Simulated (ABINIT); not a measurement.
# Run report: ZrTi, optical-spectrum calculation (part 1 of 2)

- system: ZrTi (P4/mmm, 2 atoms in the cell)
- method: Kohn-Sham DFT of a periodic cell, PBEsol, PseudoDojo NC SR PBEsol v0.4.1 standard, no spin polarisation (ABINIT 10.8.3)

The structure derives from a Materials Project entry. Some settings of this run were made unusual or wrong on purpose.

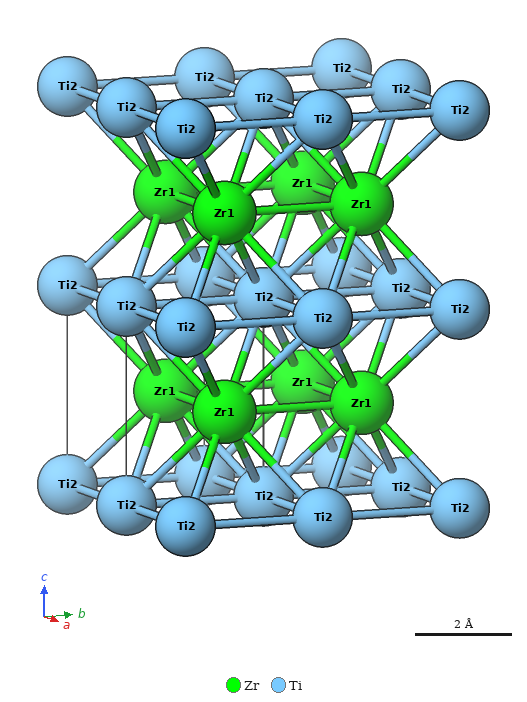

Fig. 1: The structure (ball-and-stick view of the cell of the calculation, repeated 2 × 2 × 2, seen slightly off an axis; atoms are numbered from 1 in the order of the input). Near neighbours in the crystal (not all of them lie inside the picture): Zr has 8 Ti at 3.04 Å and 4 Zr at 3.11 Å; Ti has 4 Ti at 3.11 Å and 8 Zr at 3.04 Å.

Input file
```
ndtset 3

pp_dirpath "./"
pseudos "Zr.upf, Ti.upf"

structure "poscar:POSCAR"
natom 2

ecut 38.0

ngkpt 2 2 2
nshiftk 1
shiftk 0.0 0.0 0.0
istwfk *1

ixc -116133

occopt 3
tsmear 0.00499791

nstep 50

iomode 3
prteig 0
prtebands 0

nband1 16
tolvrs1 1.0e-12
prtden1 1
prtwf1 0
kptopt1 1

iscf2 -3
getden2 1
nband2 24
nbdbuf2 4
tolwfr2 1.0e-12
nstep2 120
prtden2 0
kptopt2 1

optdriver3 8
wfk_task3 "wfk_optics_fullbz"
getwfk3 2
nband3 20
kptopt3 1
prtevk3 1
inclvkb3 2
```

File POSCAR
```
ZrTi
1.0
    3.1119350000      0.0000000000      0.0000000000
    0.0000000000      3.1119350000      0.0000000000
    0.0000000000      0.0000000000      4.1977650000
Zr Ti
1 1
Direct
    0.5000000000      0.5000000000      0.5000000000  Zr
    0.0000000000      0.0000000000      0.0000000000  Ti
```

File optic.abi
```
&FILES
 ddkfile_1 = 'runo_DS3_1_EVK.nc',
 ddkfile_2 = 'runo_DS3_2_EVK.nc',
 ddkfile_3 = 'runo_DS3_3_EVK.nc',
 wfkfile = 'runo_DS3_WFK.nc'
/
&PARAMETERS
 broadening = 0.007350,
 domega = 0.002,
 maxomega = 0.8,
 scissor = 0.000000,
 tolerance = 0.002
/
&COMPUTATIONS
 num_lin_comp = 2,
 lin_comp = 11,33,
 num_nonlin_comp = 0
/
```

Command:
```bash
abinit run.abi > log 2>&1
optic optic.abi > optic.log 2>&1
```

Log
```
.Version 10.8.3 of ABINIT
 DATASET    1 : space group P4/m m m (#123); Bravais tP (primitive tetrag.)
================================================================================
 Values of the parameters that define the memory need for DATASET  1.
     intxc =       0    ionmov =       0      iscf =       7    lmnmax =       6
     lnmax =       6     mgfft =      48  mpssoang =       3    mqgrid =    3001
     natom =       2  nloc_mem =       1    nspden =       1   nspinor =       1
    nsppol =       1      nsym =      16    n1xccc =    2501    ntypat =       2
    occopt =       3   xclevel =       2
       mpw =        3096          nfft =       62208          nkpt =           6
================================================================================
================================================================================

 DATASET    2 : space group P4/m m m (#123); Bravais tP (primitive tetrag.)
================================================================================
 Values of the parameters that define the memory need for DATASET  2.
     intxc =       0    ionmov =       0      iscf =      -3    lmnmax =       6
     lnmax =       6     mgfft =      48  mpssoang =       3    mqgrid =    3001
     natom =       2  nloc_mem =       1    nspden =       1   nspinor =       1
    nsppol =       1      nsym =      16    n1xccc =    2501    ntypat =       2
    occopt =       3   xclevel =       2
       mpw =        3096          nfft =       62208          nkpt =           6
================================================================================
================================================================================

 DATASET    3 : space group P4/m m m (#123); Bravais tP (primitive tetrag.)
================================================================================
 Values of the parameters that define the memory need for DATASET  3.
     intxc =       0    ionmov =       0      iscf =       7    lmnmax =       6
     lnmax =       6     mgfft =      48  mpssoang =       3    mqgrid =    3001
     natom =       2  nloc_mem =       1    nspden =       1   nspinor =       1
    nsppol =       1      nsym =      16    n1xccc =    2501    ntypat =       2
    occopt =       3   xclevel =       2
       mpw =        3096          nfft =       62208          nkpt =           6
================================================================================
================================================================================

--------------------------------------------------------------------------------
------------- Echo of variables that govern the present computation ------------
--------------------------------------------------------------------------------
 -outvars: echo values of preprocessed input variables --------
            acell      1.0000000000E+00  1.0000000000E+00  1.0000000000E+00 Bohr
              amu      9.12240000E+01  4.78800000E+01
             ecut      3.80000000E+01 Hartree
           getden1          0
           getden2          1
           getden3          0
           getwfk1          0
           getwfk2          0
           getwfk3          2
             iscf1          7
             iscf2         -3
             iscf3          7
              ixc     -116133
           jdtset        1    2    3
         kptrlatt        2    0    0      0    2    0      0    0    2
          kptrlen      1.17614097E+01
            natom           2
            nband1         16
            nband2         24
            nband3         20
           nbdbuf1          0
           nbdbuf2          4
           nbdbuf3          0
           ndtset           3
            ngfft          36      36      48
             nkpt           6
            nstep1         50
            nstep2        120
            nstep3         50
             nsym          16
           ntypat           2
           occopt           3
        optdriver1          0
        optdriver2          0
        optdriver3          8
           prtden1          1
           prtden2          0
           prtden3          1
        prtebands           0
           prteig           0
           prtevk1          0
           prtevk2          0
           prtevk3          1
            prtwf1          0
            prtwf2          1
            prtwf3          1
            rprim      5.8807048716E+00  0.0000000000E+00  0.0000000000E+00
                       0.0000000000E+00  5.8807048716E+00  0.0000000000E+00
                       0.0000000000E+00  0.0000000000E+00  7.9326261909E+00
          spgroup         123
           tolvrs1     1.00000000E-12
           tolvrs2     0.00000000E+00
           tolvrs3     0.00000000E+00
           tolwfr1     0.00000000E+00
           tolwfr2     1.00000000E-12
           tolwfr3     0.00000000E+00
           tsmear      4.99791000E-03 Hartree
            typat      1  2
         wfk_task1          0
         wfk_task2          0
         wfk_task3          7
           xangst      1.5559675000E+00  1.5559675000E+00  2.0988825000E+00
                       0.0000000000E+00  0.0000000000E+00  0.0000000000E+00
            xcart      2.9403524358E+00  2.9403524358E+00  3.9663130955E+00
                       0.0000000000E+00  0.0000000000E+00  0.0000000000E+00
             xred      5.0000000000E-01  5.0000000000E-01  5.0000000000E-01
                       0.0000000000E+00  0.0000000000E+00  0.0000000000E+00
            znucl       40.00000   22.00000

================================================================================

 chkinp: Checking input parameters for consistency, jdtset=   1.

 chkinp: Checking input parameters for consistency, jdtset=   2.

 chkinp: Checking input parameters for consistency, jdtset=   3.

================================================================================
== DATASET  1 ==================================================================

--- !DatasetInfo
iteration_state: {dtset: 1, }
dimensions: {natom: 2, nkpt: 6, mband: 16, nsppol: 1, nspinor: 1, nspden: 1, mpw: 3096, }
cutoff_energies: {ecut:  38.0, pawecutdg:  -1.0, }
electrons: {nelect:   2.40000000E+01, charge:   0.00000000E+00, occopt:   3.00000000E+00, tsmear:   4.99791000E-03, }
meta: {optdriver: 0, ionmov: 0, optcell: 0, iscf: 7, paral_kgb: 0, }
...

 Real(R)+Recip(G) space primitive vectors, cartesian coordinates (Bohr,Bohr^-1):
 R(1)=  5.8807049  0.0000000  0.0000000  G(1)=  0.1700476  0.0000000  0.0000000
 R(2)=  0.0000000  5.8807049  0.0000000  G(2)=  0.0000000  0.1700476  0.0000000
 R(3)=  0.0000000  0.0000000  7.9326262  G(3)=  0.0000000  0.0000000  0.1260617
 Unit cell volume ucvol=  2.7433155E+02 bohr^3
 Angles (23,13,12)=  9.00000000E+01  9.00000000E+01  9.00000000E+01 degrees

 getcut: wavevector=  0.0000  0.0000  0.0000  ngfft=  36  36  48
         ecut(hartree)=     38.000   => boxcut(ratio)=   2.18056

--- Pseudopotential description ------------------------------------------------
- pspini: atom type   1  psp file is ./Zr.upf
  40.00000  12.00000  180301                  znucl, zion, pspdat
12 -116133 2 -1 1604                          pspcod,pspxc,lmax,lloc,mmax
     nproj     2     2     2

- pspini: atom type   2  psp file is ./Ti.upf
  22.00000  12.00000  180301                  znucl, zion, pspdat
12 -116133 2 -1 1586                          pspcod,pspxc,lmax,lloc,mmax
     nproj     2     2     2

   8.07760980E+02                                ecore*ucvol(ha*bohr**3)
--------------------------------------------------------------------------------

================================================================================

--- !BeginCycle
iteration_state: {dtset: 1, }
solver: {iscf: 7, nstep: 50, nline: 4, wfoptalg: 0, }
tolerances: {tolvrs: 1.00E-12, }
...

     iter   Etot(hartree)      deltaE(h)  residm     vres2
 ETOT  1  -109.74297528495    -1.097E+02 1.534E-01 4.473E+02
 ETOT  2  -108.30112202356     1.442E+00 3.919E-02 9.698E+03
 ETOT  3  -109.90790111141    -1.607E+00 3.196E-02 2.287E+01
 ETOT  4  -109.91374810424    -5.847E-03 1.202E-02 2.866E+00
 ETOT  5  -109.91438707645    -6.390E-04 1.295E-03 3.269E-01
 ETOT  6  -109.91446055615    -7.348E-05 1.387E-03 3.693E-03
 ETOT  7  -109.91446448114    -3.925E-06 5.213E-04 2.623E-03
 ETOT  8  -109.91446593001    -1.449E-06 7.975E-04 1.561E-04
 ETOT  9  -109.91446618034    -2.503E-07 2.865E-04 1.346E-04
 ETOT 10  -109.91446628366    -1.033E-07 4.993E-04 8.719E-06
 ETOT 11  -109.91446631000    -2.634E-08 1.631E-04 5.703E-08
 ETOT 12  -109.91446631884    -8.842E-09 3.187E-04 2.440E-08
 ETOT 13  -109.91446632230    -3.454E-09 1.035E-04 4.348E-09
 ETOT 14  -109.91446632380    -1.502E-09 2.061E-04 5.429E-09
 ETOT 15  -109.91446632454    -7.385E-10 6.864E-05 8.185E-11
 ETOT 16  -109.91446632495    -4.090E-10 1.343E-04 9.536E-10
 ETOT 17  -109.91446632519    -2.479E-10 4.525E-05 2.060E-11
 ETOT 18  -109.91446632536    -1.640E-10 8.795E-05 5.085E-11
 ETOT 19  -109.91446632547    -1.107E-10 2.974E-05 1.016E-12
 ETOT 20  -109.91446632555    -8.275E-11 5.777E-05 1.290E-11
 ETOT 21  -109.91446632561    -5.784E-11 1.951E-05 8.562E-13

 At SCF step   21       vres2   =  8.56E-13 < tolvrs=  1.00E-12 =>converged.

 Cartesian components of stress tensor (hartree/bohr^3)
  sigma(1 1)=  6.30145313E-04  sigma(3 2)=  0.00000000E+00
  sigma(2 2)=  6.30145313E-04  sigma(3 1)=  0.00000000E+00
  sigma(3 3)= -1.53058694E-04  sigma(2 1)=  0.00000000E+00
```

Timing: a run of the ABINIT calculation behind this (2 atoms in its input) needed 23 s of wall time on one thread of Arm Neoverse V2. The host was shared with other jobs.
